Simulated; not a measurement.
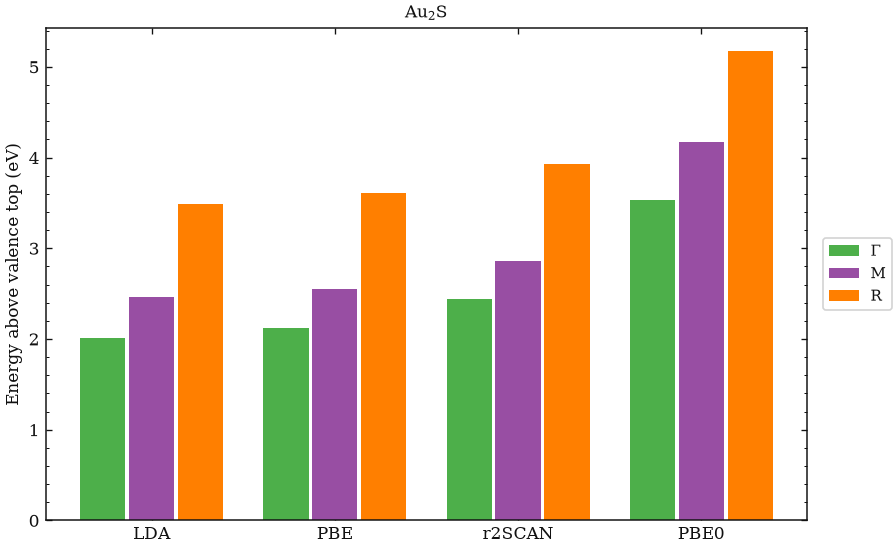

Lowest conduction level at each named k point, counted from the valence-band top at Γ, by several methods on one cell of Au₂S, space group Pn-3m (No. 224), 6 atoms in the cell, relaxed with r2SCAN; cubic a = 5.280 Å. All runs are without spin-orbit coupling and carry no moments.

```csv
method,program,Γ (eV),M (eV),R (eV)
LDA,unnamed code,2.01,2.46,3.49
PBE,unnamed code,2.12,2.55,3.61
r2SCAN,unnamed code,2.44,2.86,3.93
PBE0,unnamed code,3.53,4.17,5.17
```

> Estimate the dielectric-dependent PBE0 values. It was run as: dielectric-dependent PBE0, built-in PAW set, 4×4×4 k mesh, 420 eV cutoff, fixed occupations.

Exact exchange opens the gap over the semilocal values shown, the highest of which is 2.44 eV (r2SCAN) at Γ. dielectric-dependent PBE0 gives 2.88 eV at Γ, 3.42 eV at M and 4.45 eV at R, which is +0.76 eV from PBE at Γ.

> Does dielectric-dependent PBE0 shift these levels rigidly from PBE?

The shifts are +0.76 eV at Γ, +0.87 eV at M and +0.84 eV at R, and at points that aren't plotted +1.05 eV (X): over the named points that both runs hold, a spread of 0.29 eV on a mean of 0.88 eV, so one shift describes them only roughly.

> How do the methods rank at Γ?

From low to high: LDA 2.01, PBE 2.12, r2SCAN 2.44, dielectric-dependent PBE0 2.88, PBE0 3.53 eV.

Settings. LDA: built-in PAW set, 6×6×6 k mesh, 420 eV cutoff, fixed occupations. PBE: built-in PAW set, 6×6×6 k mesh, 420 eV cutoff, Fermi-Dirac smearing of 0.02 eV. r2SCAN: built-in PAW set, 6×6×6 k mesh, 500 eV cutoff, fixed occupations. PBE0: built-in PAW set, 4×4×4 k mesh, 420 eV cutoff, fixed occupations.

These are five of the 7 methods that were run on this cell. Spin-orbit coupling is left out, which matters for Au. LDA, r2SCAN, dielectric-dependent PBE0 and PBE0: the PAW data sets were made with another functional. LDA, GGA and most meta-GGA functionals understate gaps.

Time and hardware: 5 timed runs behind this (inputs of 6 atoms) needed 4.6 to 42 s of wall time each (median 9.6 s), on 2 threads of AMD EPYC 7R13 (Zen 3), plus one NVIDIA H100 GPU for 2 of the runs. For example: LDA single point, 4.6 s on 2 threads; PBE band structure, 7.7 s on 2 threads; r2SCAN single point, 9.6 s on 2 threads; PBE0 single point, 36 s on one NVIDIA H100 GPU, with 2 threads. Each time covers all that its run computed. The hosts were shared, and the program was a development build.
